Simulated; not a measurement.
System: CsVI3, space group P6_3/mmc (No. 194), 10 atoms in the cell, CsVI3 type.

```cif
data_structure
_symmetry_space_group_name_H-M 'P6_3/mmc'
_symmetry_Int_Tables_number 194
_cell_length_a 8.1240
_cell_length_b 8.1240
_cell_length_c 6.7740
_cell_angle_alpha 90.000
_cell_angle_beta 90.000
_cell_angle_gamma 120.000
_cell_volume 387.18
loop_
_atom_site_label
_atom_site_type_symbol
_atom_site_symmetry_multiplicity
_atom_site_Wyckoff_symbol
_atom_site_fract_x
_atom_site_fract_y
_atom_site_fract_z
_atom_site_occupancy
Cs1 Cs 2 c 0.33333 0.66667 0.25000 1
V1 V 2 a 0.00000 0.00000 0.00000 1
I1 I 6 h 0.16900 0.83100 0.75000 1
```

Level of theory: DFT PBEsol+U, scalar-relativistic, plane waves, PAW, Ueff = 7 eV on V atom 3 d; Ueff = 7 eV on V atom 4 d, spin-polarised, 3×3×3 k mesh, Gaussian smearing of 0.05 eV.

How will the V d shell be filled?

Counting eigenvalues over 0.6 as filled, V (atom A) has 3 filled d states (d³), 3 up and 0 down; the eigenvalues sum to 3.5; V (atom B) has 3 filled d states (d³), 0 up and 3 down; the eigenvalues sum to 3.5. The small eigenvalues come from mixing with neighbours' orbitals.

Start of the run: antiferromagnetic site moments held at first, then free. Such runs often end in metastable states, so this need not be the lowest one.

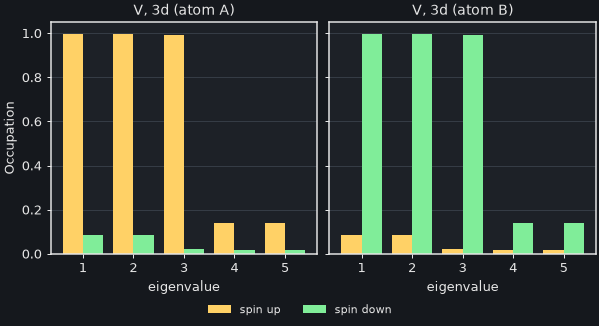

Eigenvalues of the local occupation matrix of the d shell, one panel for each unlike atom (Löwdin-orthogonalised atomic projectors).

Timing: the run behind this (10 atoms in its input) took 11 s on 8 threads of Arm Neoverse V2, with a peak memory of 1.7 GiB. Launch command: `dft run input.yaml --threads 8 --pin off --max-ram 12288MiB --backend cpu --events-out ev --progress --plain --runs-dir out`. The host was shared, and the program was a development build.
